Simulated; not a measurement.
System: C, space group P6_3/mmc (No. 194).

Starting cell:
```xyz
12
Lattice="-2.5116 0.0000 0.0000 -1.2558 -2.1751 0.0000 0.0000 0.0000 12.5411" Properties=species:S:1:pos:R:3 pbc="T T T"
C    -1.2558   -0.7250   11.7580
C    -1.2558   -0.7250    3.3973
C    -1.2558   -0.7250    7.5777
C    -2.5116   -1.4501    1.3071
C    -2.5116   -1.4501    5.4875
C    -2.5116   -1.4501    9.6678
C    -1.2558   -0.7250    0.7826
C    -1.2558   -0.7250    4.9630
C    -1.2558   -0.7250    9.1434
C    -2.5116   -1.4501    2.8728
C    -2.5116   -1.4501    7.0532
C    -2.5116   -1.4501   11.2335
```

How it was computed, with an electronic-structure code: rigid opening of a crystal across a plane by lengthening cell vector c along the normal, one cut a cell, unrelaxed, by plane-wave density functional theory with PAW datasets, free energies less that of the undisturbed cell; scalar-relativistic. Level: PBE, no spin polarisation.

- wave cutoff: 420 eV
- k mesh: 10×10×2
- occupations: Gaussian
- smearing width: 0.05 eV
- k shift: (0, 0, 0) (mesh steps)
- start: relaxed
- height of the cut: 0 (fraction of cell vector c)

Describe the result: the separation energy and traction against opening. The opening takes the values −0.30, −0.15, 0.00, 0.25, 0.50, 0.75, 1.00, 1.50, 2.00, 3.00, 6.00 Å.

The energy levels off at about 14900 mJ/m², the work of separating the two rigid halves, or 7430 mJ/m² for each new face on average. The energy rises on both sides of the starting structure, which is therefore the lowest of these points. The separation energy is 5515.5 mJ/m² at opening −0.30 Å and 14859.2 mJ/m² at 6.00 Å; the lowest computed point is at opening 0.00 Å (0.0 mJ/m²), in a single well. The traction goes from −483 GPa at opening −0.30 Å to 0 GPa at 6.00 Å, not monotonically, with a high of 105 GPa at 0.50 Å.

```json
{"opening (Å)": "-0.30", "separation energy (mJ/m²)": "5515.5", "traction (GPa)": "-483"}
{"opening (Å)": "-0.15", "separation energy (mJ/m²)": "1021.1", "traction (GPa)": "-156"}
{"opening (Å)": "0.00", "separation energy (mJ/m²)": "0.0", "traction (GPa)": "0"}
{"opening (Å)": "0.25", "separation energy (mJ/m²)": "1424.4", "traction (GPa)": "92"}
{"opening (Å)": "0.50", "separation energy (mJ/m²)": "3966.7", "traction (GPa)": "105"}
{"opening (Å)": "0.75", "separation energy (mJ/m²)": "6473.4", "traction (GPa)": "94"}
{"opening (Å)": "1.00", "separation energy (mJ/m²)": "8621.8", "traction (GPa)": "78"}
{"opening (Å)": "1.50", "separation energy (mJ/m²)": "11700.0", "traction (GPa)": "47"}
{"opening (Å)": "2.00", "separation energy (mJ/m²)": "13468.9", "traction (GPa)": "25"}
{"opening (Å)": "3.00", "separation energy (mJ/m²)": "14678.9", "traction (GPa)": "4"}
{"opening (Å)": "6.00", "separation energy (mJ/m²)": "14859.2", "traction (GPa)": "0"}
```

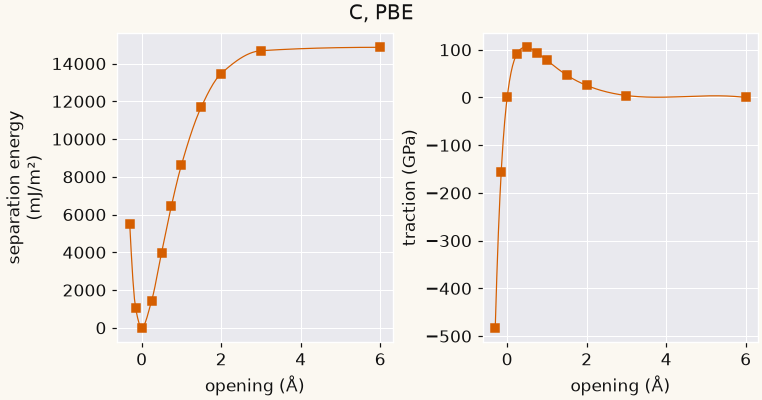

Limits of the calculation: gap closes along the scan on a mesh chosen for the insulator.

Run times: 11 of the runs behind this (PBE single point; inputs of 12 atoms) needed 1.7 to 8.2 s of wall time each (median 3.8 s), on 2 threads of Arm Neoverse V2. Launch command: `dft run input.yaml --threads 2 --pin off --max-ram 5120MiB --backend cpu --events-out ev --progress --plain --runs-dir out`. The hosts were shared, so the times are rough. The program was a development build.
